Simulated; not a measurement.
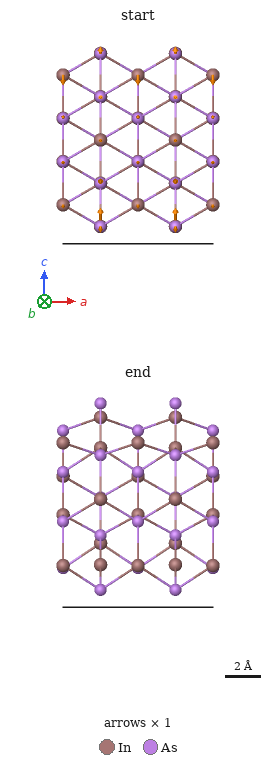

The structure of a slab of composition InAs (cut from the F-43m phase) before (top) and after (bottom) a relaxation, at one scale. The orange arrows give the displacements, at their true length.

The picture is a ball-and-stick view of the 2 × 1 repeat of the cell, outlined in the plane, without the vacuum (origin shifted), seen along the b axis.

Case: (2 1 1) slab, atoms relaxed. The slab is the (2 1 1) face of InAs.

These are results of DFT PBEsol, scalar-relativistic, plane waves, PAW, not measurements.

The input:
```yaml
crystal:
  lattice:
    - [4.3044884355, 0.0, 0.0]
    - [0.0, 10.5438002708, 0.0]
    - [0.0, 0.0, 24.940790228]
  atoms:
    - { symbol: In, position: [0.5, 0.6666666667, 0.300712204] }
    - { symbol: As, position: [0.5, 0.4166666667, 0.300712204] }
    - { symbol: In, position: [0.0, 0.3333333333, 0.350534153] }
    - { symbol: As, position: [0.0, 0.0833333333, 0.350534153] }
    - { symbol: In, position: [0.5, 0.0, 0.400356102] }
    - { symbol: As, position: [0.5, 0.75, 0.400356102] }
    - { symbol: In, position: [0.0, 0.6666666667, 0.450178051] }
    - { symbol: As, position: [0.0, 0.4166666667, 0.450178051] }
    - { symbol: In, position: [0.5, 0.3333333333, 0.5] }
    - { symbol: As, position: [0.5, 0.0833333333, 0.5] }
    - { symbol: In, position: [0.0, 0.0, 0.549821949] }
    - { symbol: As, position: [0.0, 0.75, 0.549821949] }
    - { symbol: In, position: [0.5, 0.6666666667, 0.599643898] }
    - { symbol: As, position: [0.5, 0.4166666667, 0.599643898] }
    - { symbol: In, position: [0.0, 0.3333333333, 0.649465847] }
    - { symbol: As, position: [0.0, 0.0833333333, 0.649465847] }
    - { symbol: In, position: [0.5, 0.0, 0.699287796] }
    - { symbol: As, position: [0.5, 0.75, 0.699287796] }
basis:
  ecutwfc: 420
kpoints:
  mp_grid: { grid: [8, 4, 1] }
hamiltonian:
  xc: pbesol
scf:
  occupations: { method: gaussian, width: 0.1 }
output:
  forces: true
  eigenvalues: true
  write_density: true
  write_potential: true
  elf: true
  volumetric_format: npy
relax:
  adjacent_minimum: "off"
  f_tol: 0.02
  max_steps: 60
efield:
  axis: 3
  dipole_correction: true
  ramp_width: 0.04
```

Run as
```bash
dft run input.yaml --threads 2 --pin off --max-ram 5120MiB --backend cpu --events-out ev --progress --plain --runs-dir out
```

Question: What changed between the two?

Answer: In1 moves most relative to the layer's centre: 1.28 Å at 33° to the normal (+c side). Largest moves by element: In 1.28 Å, As 0.45 Å. The cell doesn't change. Near-neighbour distances that change, for instance: In1–As2 2.636 → 2.471 Å, In5–As6 2.636 → 2.788 Å, In17–As18 2.636 → 2.498 Å, In1–As6 2.636 → 2.525 Å. Bond angles that change, for instance: As2–In1–As6 109.5° → 173.8°, In13–As18–In17 109.5° → 81.1°, In1–As2–In3 109.5° → 87.9°. The energy falls by 1.772 eV per cell of the calculation in 10 geometry steps. The largest force component goes from 1.1 to 0.011 eV/Å.

Cost: the PBEsol relaxation behind this (18 atoms in its input) took 30 min on 2 threads of Intel Xeon Platinum 8259CL (Skylake/Cascade Lake), with a peak memory of 3.2 GiB. The host was shared with other jobs. The program was a development build.
